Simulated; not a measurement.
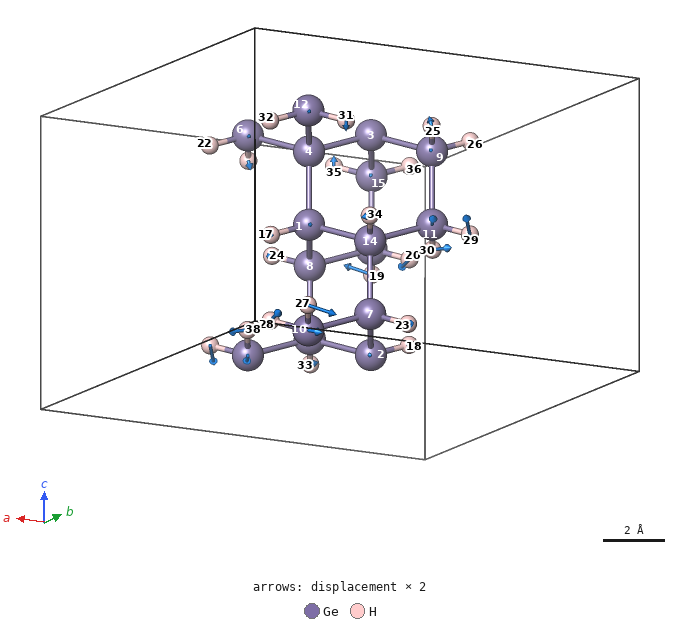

A relaxation of a wire of composition Ge₈H₁₁. The starting structure is drawn; blue arrows show the displacements (the part carried along by the change of the cell is left out), 2 times their true length.

Style: ball-and-stick. Shown: the cell of the calculation, with the vacuum cut short (origin shifted), from a free direction.

Case: wire along [1 1 1], 16 atoms a period, capped with H.

Theory: DFT PBE, scalar-relativistic, plane waves, PAW. (plane-wave cutoff 420 eV; k-point mesh 1 × 1 × 6; occupations gaussian; smearing width 0.05 eV; no spin polarisation; cell relaxed at fixed a, b, alpha, beta, gamma; force threshold 0.02 eV/Å; at most 45 steps)

Question: Atoms of which element are displaced furthest, and by how much?

Answer: Hydrogen: up to 0.57 Å, against 0.31 Å for germanium.

Question: Describe the change and its energy.

Answer: Over 8 accepted moves (9 points after the start) the energy falls by 0.534 eV per cell of the calculation. The largest force component goes from 0.56 to 0.0045 eV/Å. At 1 point the geometry stayed and the basis and grid were re-selected for the new cell (energy shift of 2.3 meV per cell of the calculation at most each time). The largest moves relative to the structure's centre, 0.57 Å, are those of H atoms. By element the largest moves are H 0.57 Å, Ge 0.31 Å. Along the periodic axis the drawn cell goes c 9.978 → 9.910 Å (−0.7 %). Among the contacts that change: Ge–Ge 2.495 → 2.446 Å, Ge–Ge 2.495 → 2.469 Å, Ge–H 1.540 → 1.555 Å. Bond angles that change, for instance: Ge–Ge–Ge 109.5° → 113.5°, Ge–Ge–Ge 109.5° → 112.7°, Ge–Ge–Ge 109.5° → 111.7°.

The PBE cell relaxation behind this (38 atoms in its input) took 7.2 min on 4 threads of Arm Neoverse V2, with a peak memory of 7.4 GiB. The command was `dft run input.yaml --threads 4 --pin off --max-ram 11264MiB --backend cpu --events-out ev --progress --plain --runs-dir out`. The host was shared, so the time is rough. The program was a development build.
